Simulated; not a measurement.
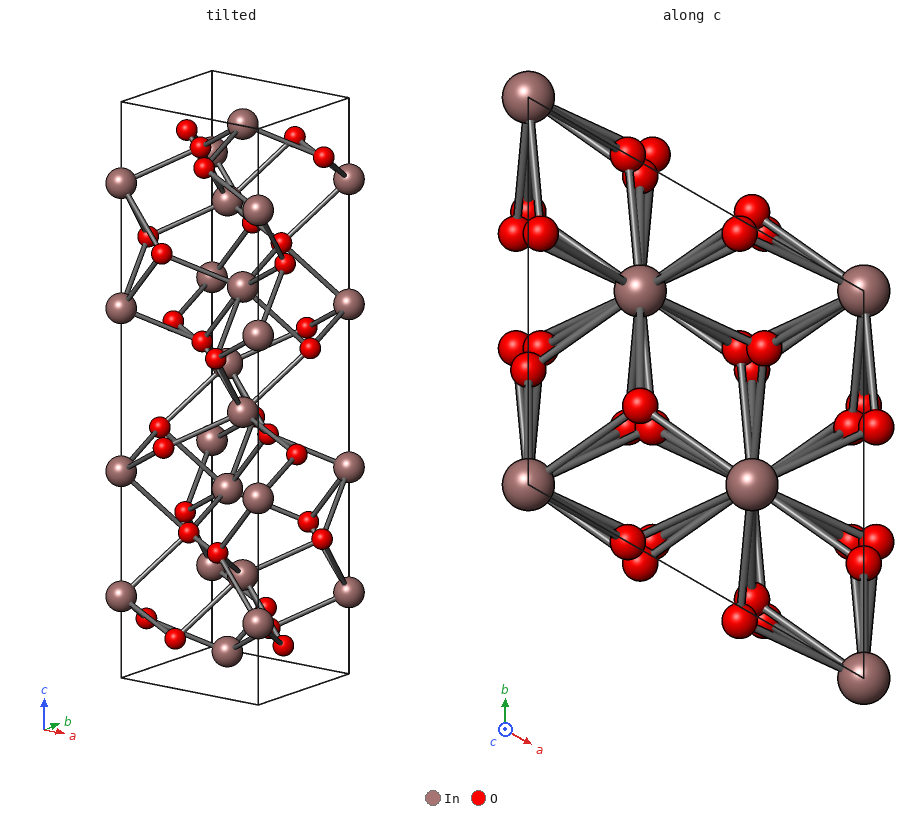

Drawn in the ball-and-stick manner and seen slightly off an axis and along the c axis. Atoms at the boundary of the conventional unit cell (the box) are drawn once for each face, edge or corner they touch.

In2O3, corundum, space group R-3c (No. 167), a = 5.618 Å, b = 5.618 Å, c = 14.269 Å, α = 90.00°, β = 90.00°, γ = 120.00°. It goes back to a structure listed in the Materials Project. The cell was then strained or its atoms displaced on purpose. It went into a calculation with the program.

This one geometry was computed with an electronic-structure code (DFT, plane waves, PAW) at three levels of theory: PBE, r2SCAN and HSE06. It was relaxed with r2SCAN and then strained.

Question: Which level gives the highest pressure at this volume, and what does that say about its equilibrium volume?

Answer: Highest: PBE (2.1 GPa), which points to the largest equilibrium volume. Lowest, with the smallest volume: HSE06 (-5.3 GPa). Levels within 0.5 GPa of each other can't be told apart.

Question: How does the band gap change with the level of theory?

Answer: PBE: a gap of 0.99 eV, indirect; r2SCAN: a gap of 1.56 eV, indirect; HSE06: a gap of 2.48 eV, indirect.

Question: Collect the results in a table.

Answer:
| level | cutoff (eV) | k-mesh of the run's cell | gap (eV) | pressure (GPa) |
| --- | --- | --- | --- | --- |
| PBE | 420 | 6×6×6 | 0.99 | 2.1 |
| r2SCAN | 500 | 6×6×6 | 1.56 | -4.3 |
| HSE06 | 420 | 4×4×4 | 2.48 | -5.3 |

Gaps are taken on the k-mesh or band path of each run.

Wall-clock times with 10 atoms in the input: PBE single point, 5.1 s on 2 threads; r2SCAN single point, 11 s on 2 threads; HSE06 single point, 81 s on one NVIDIA H100 GPU, with 2 threads. They ran on 2 threads of AMD EPYC 7R13 (Zen 3), plus one NVIDIA H100 GPU for one of the runs. Each time covers all that its run computed. The hosts were shared with other jobs. The program was a development build.
